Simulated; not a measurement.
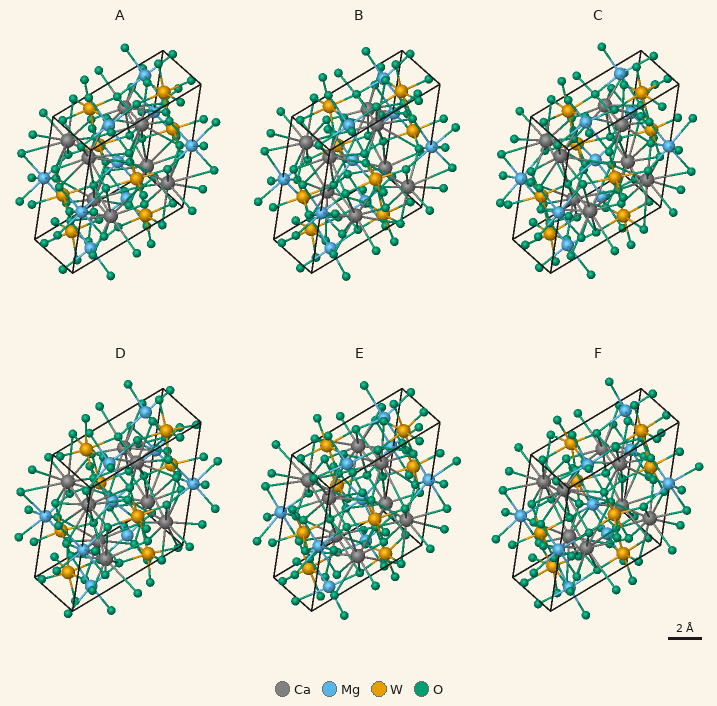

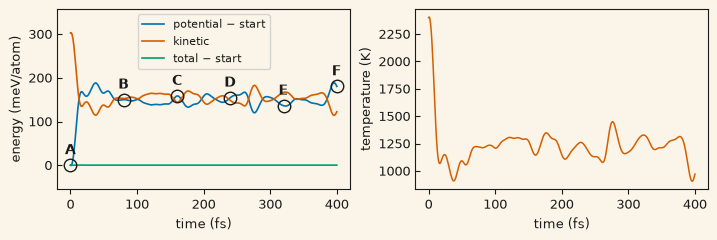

First-principles dynamics of a 40-atom cell of Ca2MgWO6 (set up in P2_1/c), 400 fs long. Frames (A at 0 fs, B at 80 fs, C at 160 fs, D at 240 fs, E at 320 fs, F at 400 fs) and the history of the run. The picture is a ball-and-stick view of the simulation cell, seen slightly off an axis. Bonds to atoms that aren't drawn are left out.

These are results of an electronic-structure code, DFT PBE, scalar-relativistic, plane waves, PAW, not measurements. Settings: plane-wave cutoff 420 eV; k-point mesh 1 × 1 × 1; Fermi-Dirac smearing 0.05 eV; low-accuracy preset; constant energy (NVE); velocities drawn for 2400 K; time step 1 fs.

Input
```yaml
accuracy: low
crystal:
  lattice:
    - [-5.529618, -5.693697, 0.0]
    - [5.529618, -5.693697, 0.0]
    - [-5.50503, 0.0, 7.896827]
  atoms:
    - { symbol: Ca, position: [0.6431565, 0.4076685, 0.752488] }
    - { symbol: Ca, position: [0.1576685, 0.3931565, 0.747512] }
    - { symbol: Ca, position: [0.8423315, 0.6068435, 0.252488] }
    - { symbol: Ca, position: [0.3568435, 0.5923315, 0.247512] }
    - { symbol: Mg, position: [0.25, 0.25, 0.0] }
    - { symbol: Mg, position: [0.5, 0.5, 0.5] }
    - { symbol: W, position: [0.25, 0.75, 0.0] }
    - { symbol: W, position: [0.0, 0.5, 0.5] }
    - { symbol: O, position: [0.736002, 0.568693, 0.545] }
    - { symbol: O, position: [0.318693, 0.486002, 0.955] }
    - { symbol: O, position: [0.263998, 0.431307, 0.455] }
    - { symbol: O, position: [0.681307, 0.513998, 0.045] }
    - { symbol: O, position: [0.979313, 0.236034, 0.44847] }
    - { symbol: O, position: [0.986034, 0.729313, 0.05153] }
    - { symbol: O, position: [0.020687, 0.763966, 0.55153] }
    - { symbol: O, position: [0.013966, 0.270687, 0.94847] }
    - { symbol: O, position: [0.9104375, 0.5589795, 0.740719] }
    - { symbol: O, position: [0.3089795, 0.6604375, 0.759281] }
    - { symbol: O, position: [0.0895625, 0.4410205, 0.259281] }
    - { symbol: O, position: [0.6910205, 0.3395625, 0.240719] }
    - { symbol: Ca, position: [0.1431565, 0.9076685, 0.752488] }
    - { symbol: Ca, position: [0.6576685, 0.8931565, 0.747512] }
    - { symbol: Ca, position: [0.3423315, 0.1068435, 0.252488] }
    - { symbol: Ca, position: [0.8568435, 0.0923315, 0.247512] }
    - { symbol: Mg, position: [0.75, 0.75, 0.0] }
    - { symbol: Mg, position: [0.0, 0.0, 0.5] }
    - { symbol: W, position: [0.75, 0.25, 0.0] }
    - { symbol: W, position: [0.5, 0.0, 0.5] }
    - { symbol: O, position: [0.236002, 0.068693, 0.545] }
    - { symbol: O, position: [0.818693, 0.986002, 0.955] }
    - { symbol: O, position: [0.763998, 0.931307, 0.455] }
    - { symbol: O, position: [0.181307, 0.013998, 0.045] }
    - { symbol: O, position: [0.479313, 0.736034, 0.44847] }
    - { symbol: O, position: [0.486034, 0.229313, 0.05153] }
    - { symbol: O, position: [0.520687, 0.263966, 0.55153] }
    - { symbol: O, position: [0.513966, 0.770687, 0.94847] }
    - { symbol: O, position: [0.4104375, 0.0589795, 0.740719] }
    - { symbol: O, position: [0.8089795, 0.1604375, 0.759281] }
    - { symbol: O, position: [0.5895625, 0.9410205, 0.259281] }
    - { symbol: O, position: [0.1910205, 0.8395625, 0.240719] }
basis:
  ecutwfc: 420.0
kpoints:
  mp_grid: { grid: [1, 1, 1] }
hamiltonian:
  xc: pbe
scf:
  occupations: { method: fermi_dirac, width: 0.05 }
  lower_state_search: "off"
md:
  timestep: 1
  n_steps: 400
  ensemble: nve
  temperature: 2400.0
  initial_velocities: maxwell_boltzmann
  seed: 749323
```

Command:
```bash
dft run input.yaml --threads 2 --pin off --max-ram 5120MiB --backend cpu --events-out ev --progress --plain --runs-dir out
```

Describe the run.

In the second half of the run the atoms are, in the root-mean-square, this far from where they began (common drift taken out): Ca 0.33 Å, O 0.32 Å, Mg 0.24 Å, W 0.19 Å. Against the typical shortest distance between atoms in the first frame, about 2.0 Å these are wide excursions, but the first-neighbour bonds of the start all hold: the network flexes, or its layers or units shift against each other, without breaking. Over the second half the temperature averages 1210 K (spread ±101 K). The potential energy in the second half lies on average 150 meV per atom above the first frame. The total energy stays between −0.021 and 0.36 meV per atom of its start. A straight-line fit has a slope that amounts to +0.036 meV per atom over 400 fs (under 0.1 % of the mean kinetic energy), and the ripple about it is 0.2 % of the kinetic energy's fluctuation. With a drift under 2 % and a ripple under 7 %, the integration is accurate.

Limits of the set-up: the program's low-accuracy preset was used.

The run took 16 min on 2 threads of Arm Neoverse V2, with other jobs on the host, peak memory 0.69 GiB.
